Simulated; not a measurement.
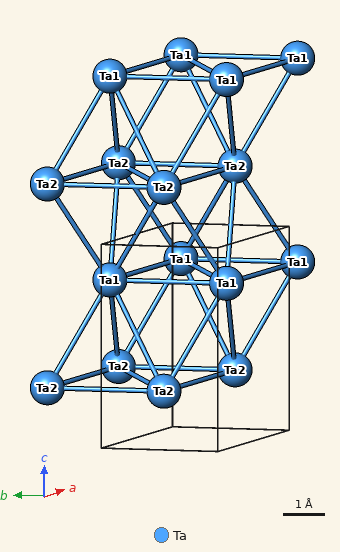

The starting point is a symmetric starting cell of Ta. Style: ball-and-stick. Shown: the cell of the calculation, repeated 2 × 2 × 2 with one cell outlined, from a free direction.

Method: DFT PBE, scalar-relativistic, plane waves, PAW. (plane-wave cutoff 420 eV; k-point mesh 15 × 15 × 8; occupations gaussian; smearing width 0.1 eV; no spin polarisation)

Now this is done to it. The cell is strained by +2.5 % along c and +5.5 % across it (volume +14.2 %), the atoms keeping their fractional coordinates. No relaxation follows. The starting cell wasn't computed here and needn't be at equilibrium, so the pressure needn't be due to the change alone.

What is the effect?

The pressure is −20.2 GPa (not all of it need come from the change, since the unchanged cell can be under pressure at this level too). The principal stresses (compression positive) are −16.9 GPa along c and −21.8 GPa across it. All forces vanish by symmetry. Among the bonded contacts that change: Ta–Ta 2.900 → 3.061 Å, Ta–Ta 3.078 → 3.184 Å. The space group stays P6_3/mmc (No. 194).

Drawn alike, the variant:

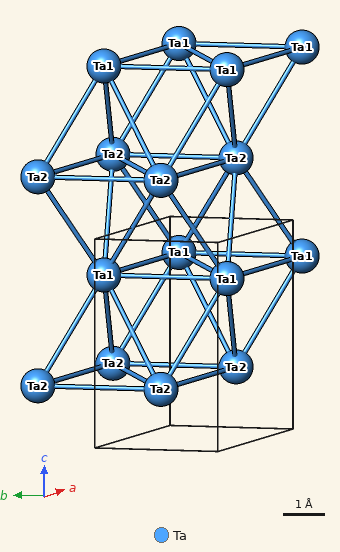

Cost: the PBE single point behind this (2 atoms in its input) took 6.2 s of wall time on one thread (processor not recorded). The program was a development build.
